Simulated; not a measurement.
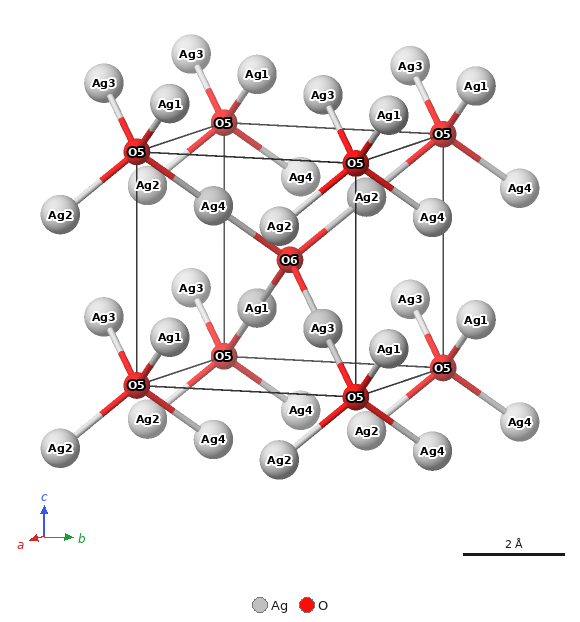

Figure 1. The input geometry of run A (ball-and-stick view of the cell of the calculation, seen slightly off an axis; neighbours outside the cell are drawn fainter; atoms are numbered from 1 in the order of the input).

## Two runs on Ag₂O

System: Ag₂O (Pn-3m, 6 atoms in the cell).
Method of run A: DFT, PBE, plane waves, PAW, no spin polarisation.

The structure derives from an entry of the Crystallography Open Database. The geometry comes from this level: r2SCAN (a point of a series of volumes). Text and figures count atoms from 1; the logs count them from 0 in places.

Input, run A:
```yaml
crystal:
  lattice:
    - [4.6918356202, 0.0, 0.0]
    - [0.0, 4.6918356202, 0.0]
    - [0.0, 0.0, 4.6918356202]
  atoms:
    - { symbol: Ag, position: [0.25, 0.25, 0.25] }
    - { symbol: Ag, position: [0.25, 0.75, 0.75] }
    - { symbol: Ag, position: [0.75, 0.75, 0.25] }
    - { symbol: Ag, position: [0.75, 0.25, 0.75] }
    - { symbol: O, position: [0.0, 0.0, 0.0] }
    - { symbol: O, position: [0.5, 0.5, 0.5] }
kpoints:
  mp_grid: { grid: [2, 2, 2] }
hamiltonian:
  xc: pbe
scf:
  occupations: { method: fermi_dirac, width: 0.02 }
  n_extra_bands: 5
output:
  forces: true
  stress: true
  eigenvalues: true
basis:
  ecutwfc: 260
```

Command:
```bash
dft run input.yaml --threads 2 --pin off --max-ram 3686MiB --backend cpu --events-out ev --progress --plain --runs-dir out
```

Hardware: 2 threads of Arm Neoverse V2, 24 GiB of memory available, shared host.

Output, shortened to warnings, some set-up lines, iterations and results (run A):
```
Warning: basis.ecutwfc = 260 eV is below the records' recommended 420 eV, and the density's cutoff is lower with it unless basis.ecutrho_ratio is high enough to keep the records' density cutoff: compare with a run at a higher cutoff
Basis set: ecut = 260 eV, 1021 PW (Γ), exchange–correlation on 50×50×50 points (8 copies of the dense FFT grid, shifted against one another)
Symmetry: 48 space group operations
k-points: 4 of 8
Initial density: superposition of atomic densities (neutral atoms: chi_scale 0, normalization atom), corrected by the library's trained network
[...]
SCF iter   1: F=—  HF=-31486.205144 eV  |F-HF|=—  |Δ(HF+E_count)|=         —  Δρ=3.56e-2  dr2=4.78e-1  ethr=1.77e-3  ⟨swp⟩=6.5  Hψ=608  notcnv=0
SCF iter   2: F=—  HF=-31486.211974 eV  |F-HF|=—  |Δ(HF+E_count)|=   6.83e-3  Δρ=2.40e-2  dr2=4.31e-1  ethr=5.43e-4  ⟨swp⟩=2.0  Hψ=429  notcnv=0  defer=3
SCF iter   3: F=—  HF=-31486.081609 eV  |F-HF|=—  |Δ(HF+E_count)|=   1.30e-1  Δρ=3.12e-3  dr2=8.44e-3  ethr=4.90e-4  ⟨swp⟩=2.2  Hψ=332  notcnv=0  defer=3
SCF iter   4: F=—  HF=-31486.080891 eV  |F-HF|=—  |Δ(HF+E_count)|=   7.17e-4  Δρ=1.72e-3  dr2=3.63e-3  ethr=9.59e-6  ⟨swp⟩=1.8  Hψ=235  notcnv=0  defer=3
SCF iter   5: F=—  HF=-31486.080392 eV  |F-HF|=—  |Δ(HF+E_count)|=   4.99e-4  Δρ=1.05e-3  dr2=1.26e-3  ethr=4.13e-6  ⟨swp⟩=1.5  Hψ=197  notcnv=0  defer=3
SCF iter   6: F=—  HF=-31486.080142 eV  |F-HF|=—  |Δ(HF+E_count)|=   2.51e-4  Δρ=1.36e-4  dr2=2.13e-5  ethr=1.43e-6  ⟨swp⟩=2.0  Hψ=299  notcnv=0  defer=3
SCF iter   7: F=—  HF=-31486.080168 eV  |F-HF|=—  |Δ(HF+E_count)|=   2.63e-5  Δρ=1.82e-5  dr2=2.96e-7  ethr=2.42e-8  ⟨swp⟩=2.0  Hψ=305  notcnv=0  defer=3
SCF iter   8: F=-31486.080168 eV  HF=-31486.080168 eV  |F-HF|=1.08e-9  |Δ(HF+E_count)|=   7.05e-8  Δρ=3.06e-6  dr2=7.13e-9  ethr=1.14e-10  ⟨swp⟩=7.2  Hψ=747  notcnv=0
SCF 1 converged in 8 iterations: F = -31486.080168 eV  dr2 = 7.13e-9
SCF converged after 8 iterations
Free energy (F): -31486.080168 eV
Harris-Foulkes:  -31486.080168 eV  (|F-HF|=1.08e-9)
Internal energy: -31486.068944 eV  (E = F + TS)
E sigma→0 (E₀):  -31486.074556 eV
Entropy (-TS):   -0.011224 eV (-1.871 meV/atom)
Fermi energy:    11.281355 eV
--- Per-component energies (eV) ---
  E_band       = -1317.651912
  E_kinetic    = 2500.022040
  E_local      = -11527.687982  (includes V_loc(G=0)·N_el)
  E_nonlocal   = 388.219606
  E_hartree    = 5087.296091
  E_xc         = -892.164570
  E_vxc        = -1134.157442  (∫ρ·V_xc dr)
  E_paw        = -15919.041510  (= ΣΔE_a)
  E_vpaw       = -1718.683350  (= ΣTr[D̂ρ^β])
  E_aug_tail   = 0.035108  (compensation charges beyond the density's cutoff)
  E_ewald      = -11122.747727
  E_smearing   = -0.011224  (= −TS)
  E_closure    = -0.000000  (closes the sum)
  Σ components = -31486.080168   (vs F -31486.080168, Δ=0.00e0)
--- Forces (eV/Å), atoms counted from 1 ---
  atom   1  Ag     0.00000000    -0.00000000     0.00000000
  atom   2  Ag     0.00000000    -0.00000000     0.00000000
  atom   3  Ag     0.00000000    -0.00000000     0.00000000
  atom   4  Ag     0.00000000    -0.00000000    -0.00000000
  atom   5  O      0.00000000     0.00000000     0.00000000
  atom   6  O      0.00000000    -0.00000000    -0.00000000
  max |Σ_I F_I| component: 1.60e-24 eV/Å
--- Stress (GPa, compression-positive) ---
        6.063257      -0.000000       0.000000
        0.000000       6.063257       0.000000
        0.000000       0.000000       6.063257
  P = ⅓ Tr σ = 6.0633 GPa (60.633 kbar)
```

For run B the input was changed thus:
```diff
-    - [4.6918356202, 0.0, 0.0]
-    - [0.0, 4.6918356202, 0.0]
-    - [0.0, 0.0, 4.6918356202]
+    - [4.6257446249, 0.0, 0.0]
+    - [0.0, 4.6257446249, 0.0]
+    - [0.0, 0.0, 4.6257446249]
```

Predict how the results change.

With the same functional and potentials, run B lies 78.9 meV per atom higher. A gap of 0.07 eV opens on the mesh, where run A has none. The pressure goes from 6.06 to 10.09 GPa. The volume per atom goes from 17.21 to 16.50 Å³. The cell is scaled evenly with the atoms at fixed fractional positions, so −ΔP/Δ ln V estimates the bulk modulus midway between the two volumes: about 95 GPa. The number of SCF iterations is the same. The plane waves at Γ go from 1021 to 925.

Output, shortened to warnings, some set-up lines, iterations and results (run B):
```
Warning: basis.ecutwfc = 260 eV is below the records' recommended 420 eV, and the density's cutoff is lower with it unless basis.ecutrho_ratio is high enough to keep the records' density cutoff: compare with a run at a higher cutoff
Basis set: ecut = 260 eV, 925 PW (Γ), exchange–correlation on 50×50×50 points (8 copies of the dense FFT grid, shifted against one another)
Symmetry: 48 space group operations
k-points: 4 of 8
Initial density: superposition of atomic densities (neutral atoms: chi_scale 0, normalization atom), corrected by the library's trained network
[...]
SCF iter   1: F=—  HF=-31485.735239 eV  |F-HF|=—  |Δ(HF+E_count)|=         —  Δρ=3.68e-2  dr2=4.79e-1  ethr=1.77e-3  ⟨swp⟩=6.2  Hψ=612  notcnv=0
SCF iter   2: F=—  HF=-31485.725229 eV  |F-HF|=—  |Δ(HF+E_count)|=   1.00e-2  Δρ=2.33e-2  dr2=3.82e-1  ethr=5.45e-4  ⟨swp⟩=2.0  Hψ=429  notcnv=0  defer=3
SCF iter   3: F=—  HF=-31485.607425 eV  |F-HF|=—  |Δ(HF+E_count)|=   1.18e-1  Δρ=2.92e-3  dr2=5.08e-3  ethr=4.34e-4  ⟨swp⟩=2.8  Hψ=335  notcnv=0  defer=3
SCF iter   4: F=—  HF=-31485.606714 eV  |F-HF|=—  |Δ(HF+E_count)|=   7.11e-4  Δρ=7.88e-4  dr2=6.43e-4  ethr=5.77e-6  ⟨swp⟩=2.2  Hψ=356  notcnv=0  defer=3
SCF iter   5: F=—  HF=-31485.606623 eV  |F-HF|=—  |Δ(HF+E_count)|=   9.10e-5  Δρ=3.13e-4  dr2=1.11e-4  ethr=7.31e-7  ⟨swp⟩=2.0  Hψ=275  notcnv=0  defer=3
SCF iter   6: F=—  HF=-31485.606557 eV  |F-HF|=—  |Δ(HF+E_count)|=   6.59e-5  Δρ=4.77e-5  dr2=1.68e-6  ethr=1.26e-7  ⟨swp⟩=2.0  Hψ=304  notcnv=0  defer=3
SCF iter   7: F=—  HF=-31485.606612 eV  |F-HF|=—  |Δ(HF+E_count)|=   5.49e-5  Δρ=8.51e-6  dr2=6.86e-8  ethr=1.14e-10  ⟨swp⟩=5.5  Hψ=753  notcnv=0
SCF iter   8: F=-31485.606612 eV  HF=-31485.606612 eV  |F-HF|=3.71e-10  |Δ(HF+E_count)|=   9.99e-9  Δρ=1.09e-6  dr2=1.20e-9  ethr=7.80e-11  ⟨swp⟩=2.0  Hψ=582  notcnv=0
SCF 1 converged in 8 iterations: F = -31485.606612 eV  dr2 = 1.20e-9
SCF converged after 8 iterations
Free energy (F): -31485.606612 eV
Harris-Foulkes:  -31485.606612 eV  (|F-HF|=3.71e-10)
Internal energy: -31485.599173 eV  (E = F + TS)
E sigma→0 (E₀):  -31485.602893 eV
Entropy (-TS):   -0.007439 eV (-1.240 meV/atom)
Fermi energy:    12.172732 eV
--- Per-component energies (eV) ---
  E_band       = -1262.334055
  E_kinetic    = 2504.434707
  E_local      = -11266.957846  (includes V_loc(G=0)·N_el)
  E_nonlocal   = 387.366810
  E_hartree    = 4983.747658
  E_xc         = -893.669387
  E_vxc        = -1136.262929  (∫ρ·V_xc dr)
  E_paw        = -15918.889317  (= ΣΔE_a)
  E_vpaw       = -1718.440592  (= ΣTr[D̂ρ^β])
  E_aug_tail   = 0.033795  (compensation charges beyond the density's cutoff)
  E_ewald      = -11281.665594
  E_smearing   = -0.007439  (= −TS)
  E_closure    = 0.000000  (closes the sum)
  Σ components = -31485.606612   (vs F -31485.606612, Δ=0.00e0)
--- Forces (eV/Å), atoms counted from 1 ---
  atom   1  Ag    -0.00000000     0.00000000    -0.00000000
  atom   2  Ag     0.00000000     0.00000000     0.00000000
  atom   3  Ag     0.00000000     0.00000000    -0.00000000
  atom   4  Ag     0.00000000     0.00000000     0.00000000
  atom   5  O     -0.00000000    -0.00000000     0.00000000
  atom   6  O     -0.00000000    -0.00000000     0.00000000
  max |Σ_I F_I| component: 3.79e-25 eV/Å
--- Stress (GPa, compression-positive) ---
       10.086729       0.000000       0.000000
        0.000000      10.086729       0.000000
        0.000000       0.000000      10.086729
  P = ⅓ Tr σ = 10.0867 GPa (100.867 kbar)
```

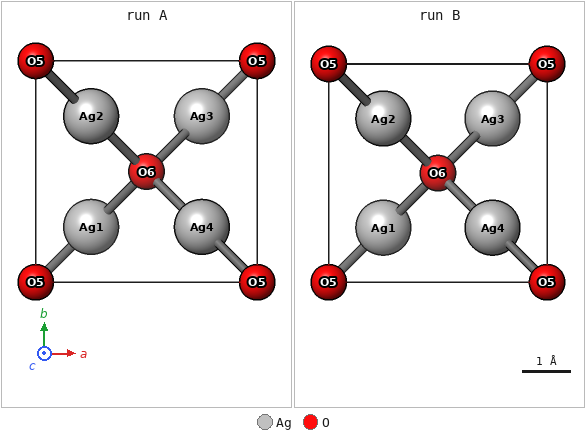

Figure 2. The two input geometries at one scale (ball-and-stick view of the cell of the calculation, along the c axis). The atoms keep their places relative to the cell (all moves are under 0.005 Å). Cell: a = b = c 4.692 → 4.626 Å (−1.4 %). Volume −4.2 %. Among the contacts that change: Ag1–O5 2.032 → 2.003 Å.

The two runs side by side:

| quantity | run A | run B |
| --- | --- | --- |
| outcome | converged | converged |
| free energy per atom (eV) | −5247.6800 | −5247.6011 |
| energy per atom, smearing taken to zero (eV) | −5247.6791 | −5247.6005 |
| gap on the mesh (eV) | 0.00 | 0.07 |
| pressure (GPa) | 6.06 | 10.09 |
| volume per atom (Å³) | 17.21 | 16.50 |
| largest force (eV/Å) | 0.000 | 0.000 |
| SCF iterations | 8 | 8 |
| irreducible k-points | 4 | 4 |
| plane waves at Γ | 1021 | 925 |
| wall time (shared host) | 0.51 s | 0.53 s |

For both runs: Warnings: the cutoff is below the recommended one. The k-point mesh may be coarse for a cell of this size, so the results may not be converged.
